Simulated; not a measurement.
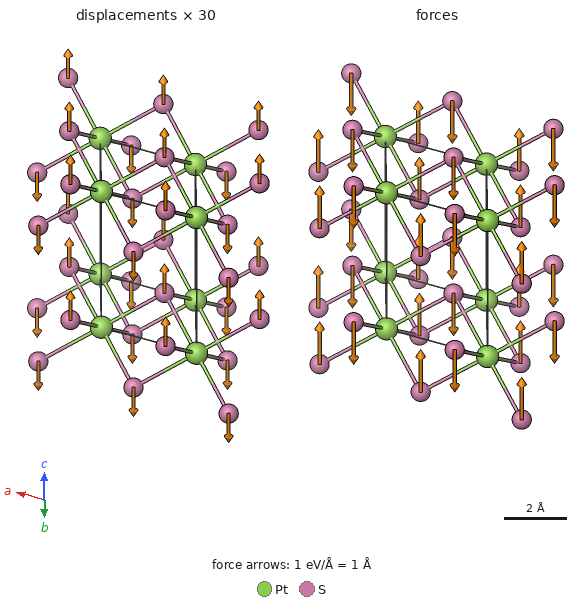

Left: a symmetric starting cell of PtS2, with orange arrows for the displacements applied to it (without the part that the change of the cell carries along). Right: the displaced structure with the computed forces. Besides, the cell is strained by +0.2 % along c and +6.2 % across it (volume +12.9 %). Style: ball-and-stick. Shown: the cell of the calculation, from a free direction.

Method: DFT PBE, scalar-relativistic, plane waves, PAW. (plane-wave cutoff 420 eV; k-point mesh 12 × 12 × 8; occupations gaussian; smearing width 0.05 eV; no spin polarisation)

Question: Describe the distortion and the response.

Answer: The S atoms are displaced by 0.04 Å relative to the cell. No relaxation follows. The starting cell wasn't computed here and needn't be at equilibrium, so the pressure needn't be due to the change alone. The pressure is −13.2 GPa (not all of it need come from the change, since the unchanged cell can be under pressure at this level too). The principal stresses (compression positive) are −9.9 GPa along c and −14.9 GPa across it. The largest forces, 1.6 eV/Å, act on 2 S atoms of the calculation's cell. The forces point straight back along the displacements (cosine −1.00). Among the bonded contacts that change: Pt–S 2.402 → 2.531 Å. The space group stays P-3m1 (No. 164).

The PBE single point behind this (3 atoms in its input) took 16 s of wall time on one thread (processor not recorded). The program was a development build.
